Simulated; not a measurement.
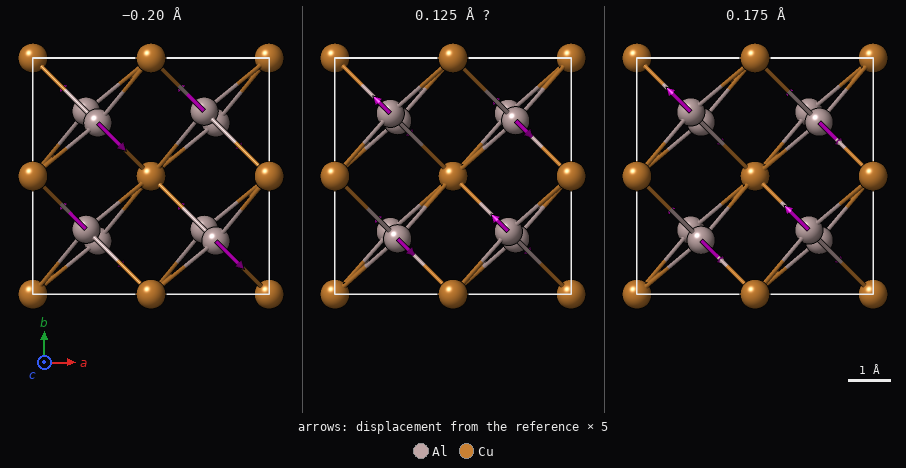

A scan of crystalline Al2Cu (Fm-3m): a normal mode at the zone centre (one arbitrary combination within a set of 3 degenerate modes) is frozen in with the cell fixed, the amplitude being the largest displacement of an atom. The picture is a ball-and-stick view of the conventional cell (4 times the calculation's cell), seen along the c axis. Purple arrows: displacements from the reference. Lengths and directions refer to the drawn axes.

All numbers below come from an electronic-structure code, DFT r2SCAN, scalar-relativistic, plane waves, PAW. Set-up: plane-wave cutoff 500 eV; k-point mesh 16 × 16 × 16; occupations gaussian; smearing width 0.15 eV; no spin polarisation. Energies (free energies at the smearing named) are counted from the relaxed crystal.

```tsv
largest displacement (Å)	E − E(ref) (meV/cell)
−0.200	343
−0.100	84
0.000	0
0.050	21
0.125	?
0.150	190
0.175	261
```

### One row is withheld. What is its energy?

A straight line between the two neighbours gives 148 meV/cell. A cubic through the four nearest rows (0.000, 0.050, 0.150, 0.175) gives, with Lagrange weights, (−0.0714)(0) + (0.2500)(21) + (1.2500)(190) + (−0.4286)(261) = 131 meV/cell. The calculation gives 132 meV/cell, so the cubic is 1 meV/cell too low and the straight line 16 meV/cell too high, as the curve bends upwards here.

The whole profile:

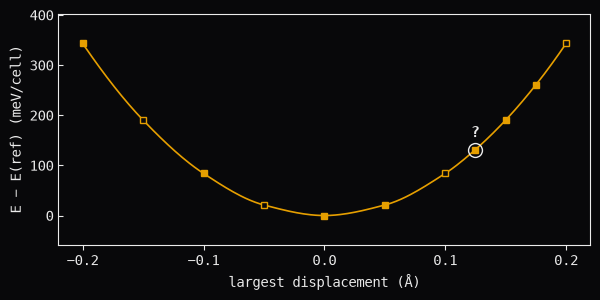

Wall-clock times, where recorded: r2SCAN single point (7 runs, 3 atoms), 30 to 49 s each on 1 to 2 threads; r2SCAN phonon run, 2.8 min on 2 threads. They ran on Intel Xeon Platinum 8375C (Ice Lake) or Intel Xeon at 2.7 GHz. This isn't a like-for-like benchmark. The hosts were shared with other jobs. The program was a development build.
